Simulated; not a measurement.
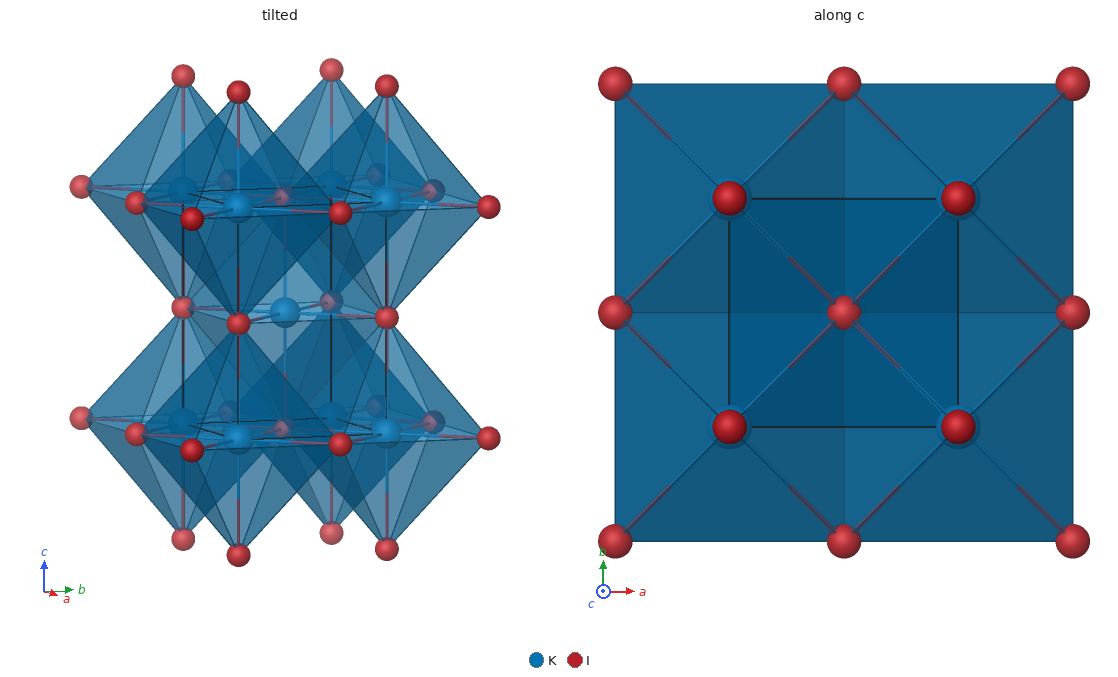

The crystal in a polyhedral representation, seen slightly off an axis and along the c axis. The conventional unit cell is outlined; an atom on or near a face, edge or corner is repeated at each equivalent position. Some atoms of the next cells are drawn as well.

KI, space group I4/mmm (No. 139), a = 4.98 Å, b = 4.98 Å, c = 7.33 Å, α = 90.00°, β = 90.00°, γ = 90.00°.

Run with an electronic-structure code, DFT PBEsol, scalar-relativistic, plane waves, PAW and these settings: 420 eV cutoff, k-points about 0.25 Å⁻¹ apart, Gaussian smearing of 0.05 eV, no spin polarisation.

**Is it conducting or gapped at this level?**

An insulator at this level, with a gap of 3.75 eV on the k-mesh (the true edges may lie between mesh points, so the gap can be somewhat smaller).

**What pressure does the calculation give for this cell?**

The computed pressure is -0.6 GPa (stretched: it would shrink).

The cell started as a structure as deposited in the Crystallography Open Database. The cell was then strained or its atoms displaced on purpose. A calculation with the program used it as input.

The PBEsol single point behind this (2 atoms in its input) needed 1.7 s (wall time) on one thread (processor not recorded). Launch command: `dft run input.yaml --threads 1 --pin off --max-ram 1228MiB --backend cpu --events-out ev --progress --plain --runs-dir out`. The program was a development build.
